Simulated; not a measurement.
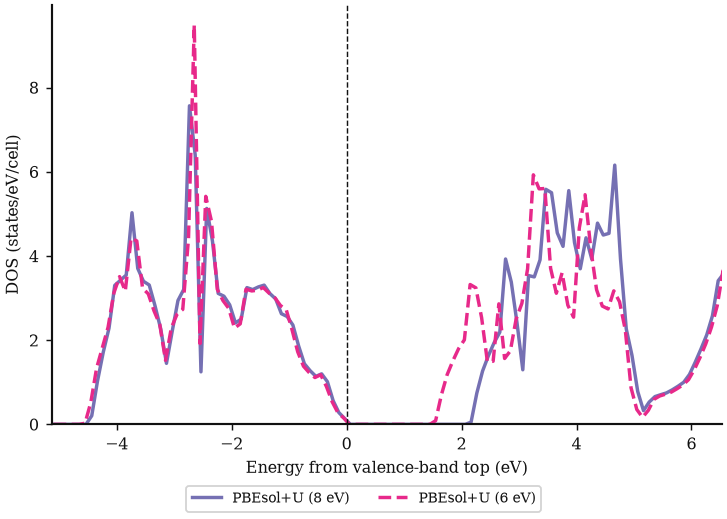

Total densities of states of CdI2-type ZrSe$_{2}$, space group P-3m1 (No. 164), 3 atoms in the cell (a = 3.798 Å, c = 6.192 Å (hexagonal axes)), by two methods on the same cell. Each is counted from its own valence-band top.

Question: How do the methods compare?

Answer: PBEsol+U (8 eV) gives a gap of 2.17 eV and PBEsol+U (6 eV) gives a gap of 1.53 eV.

Settings. PBEsol+U (8 eV): Zr d U = 8 eV, all-electron LAPW, no spin polarisation, no spin-orbit coupling, 8×8×5 k mesh in the self-consistent step, Fermi-Dirac smearing of 0.05 eV. PBEsol+U (6 eV): Zr d U = 6 eV, all-electron LAPW, no spin polarisation, no spin-orbit coupling, 8×8×5 k mesh in the self-consistent step, Fermi-Dirac smearing of 0.05 eV.

Gaps are the smallest over all k points computed. The cell is at 7 GPa in PBEsol+U (8 eV) and 4 GPa in PBEsol+U (6 eV). U is the effective U less J, on atomic orbitals that reach past the spheres. An odd mesh through Γ misses points on the zone boundary, where band edges often lie. Spin-orbit coupling is left out, which matters for Se.

Two timed runs behind this (inputs of 3 atoms) took 16 s of wall time each, on 2 threads of Arm Neoverse V2. Launch command: `dft run input.yaml --threads 2 --pin off --max-ram 8192MiB --backend cpu --events-out ev --progress --plain --runs-dir out`. The hosts were shared, so the times are rough. The program was a development build.
